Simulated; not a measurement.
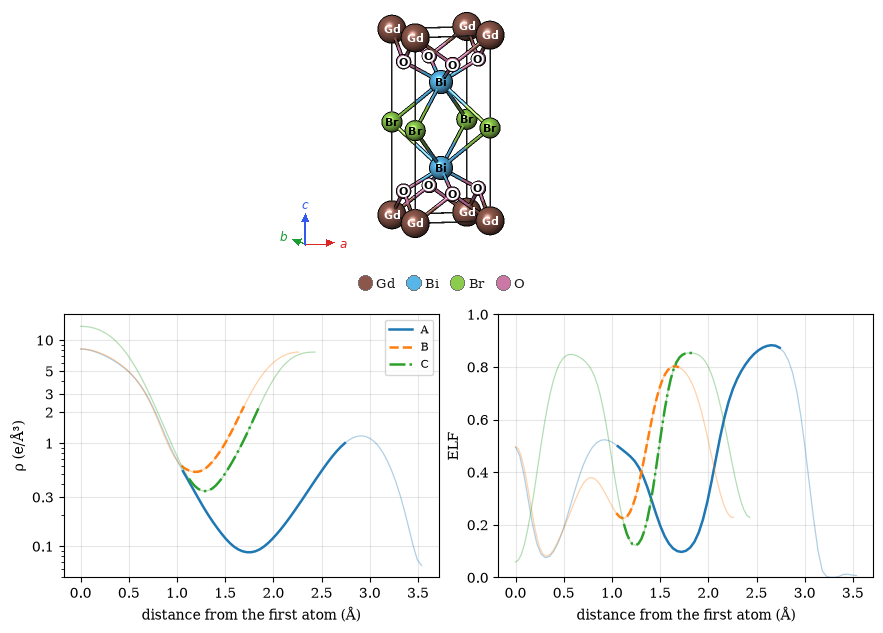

*GdBi$_{2}$BrO$_{4}$. Valence electron density and electron localisation function along straight lines between neighbouring atoms. Thin, pale parts lie inside the atomic spheres. The structure is drawn too.*

Space group P4/mmm; Hubbard U of 6 eV on Gd f only; spin-polarised.

Theory: DFT PBE+U, scalar-relativistic, plane waves, PAW.

Core electrons are frozen (PAW), and the valence fields are smoothed inside the atomic spheres.

Which curve belongs to which contact (Bi–Br, Bi–O and Gd–O)? The first atom named is at distance zero.

Curve A: Bi–Br (3.54 Å): ρ is about 0.09 e/Å³ halfway; the ELF is about 0.10 at the midpoint: no shared electron pair shows on this line. Curve B: Bi–O (2.26 Å): ρ at the midpoint is about 0.54 e/Å³; the ELF peaks at about 0.80 in the valence shell of O, 0.6 Å from its nucleus, and drops to about 0.25 between the two atoms (no shared electron pair shows on this line). Curve C: Gd–O (2.43 Å): the density is about 0.36 e/Å³ at the midpoint; the ELF is about 0.15 at the midpoint: no localised pair shows between them.

Timing: the PBE+U cell relaxation behind this (8 atoms in its input) took 51 s of wall time on 8 threads of Arm Neoverse V2, with a peak memory of 1.1 GiB. Command: `dft run input.yaml --threads 8 --pin off --max-ram 14336MiB --backend cpu --events-out ev --progress --plain --runs-dir out`. The host was shared, so the time is rough. The program was a development build.
